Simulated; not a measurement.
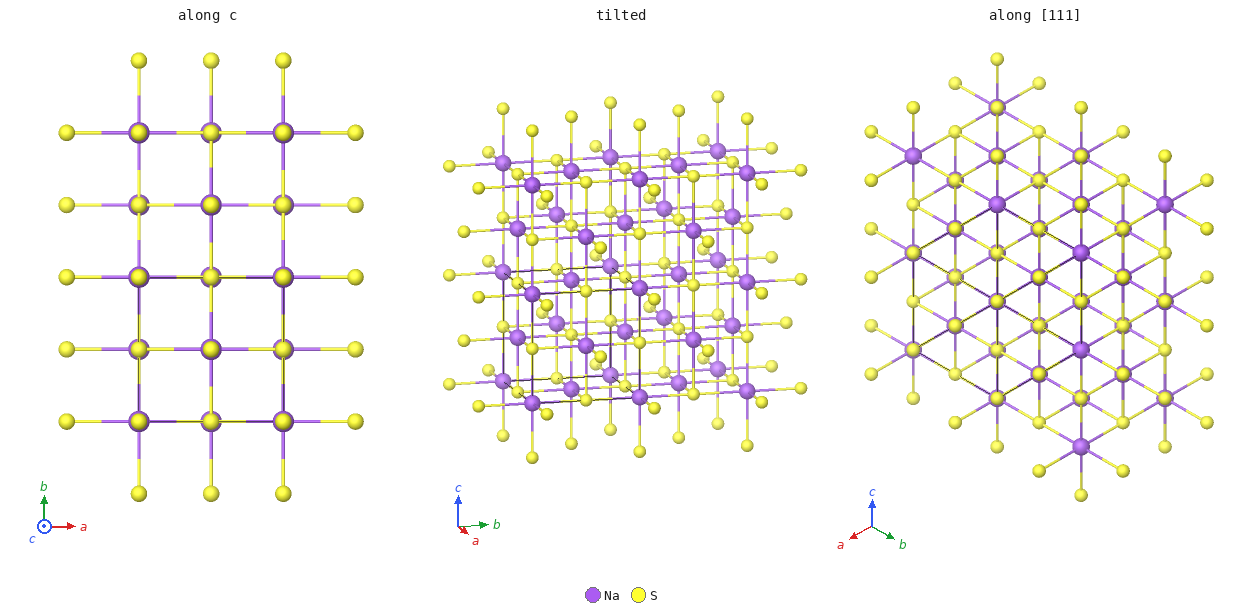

An orthographic ball-and-stick view of the structure, along the c axis, slightly off an axis and along [111]. The drawing covers 1×2×2 cells, and the solid lines enclose one conventional unit cell. Some atoms of the next cells are drawn as well.

Describe the arrangement of the atoms.

- The material is NaS.
- The lattice is face-centred cubic and the space group Fm-3m (No. 225).
- Its structure type: rock salt (NaCl type).
- Cell content 4 Na, 4 S; Z = 4.
- Na bonds to six S in an octahedral arrangement. The S atoms are each bonded to six Na in an octahedral arrangement.
- The bonds build a three-dimensional framework.

The cell started as a structure listed in the Materials Project. Earlier steps of the study may have refined or changed the cell and positions. It was run through an electronic-structure code as a DFT input.

Run time: the PBE single point behind this (2 atoms in its input) took 2.6 s of wall time on one thread (processor not recorded). The program was a development build.
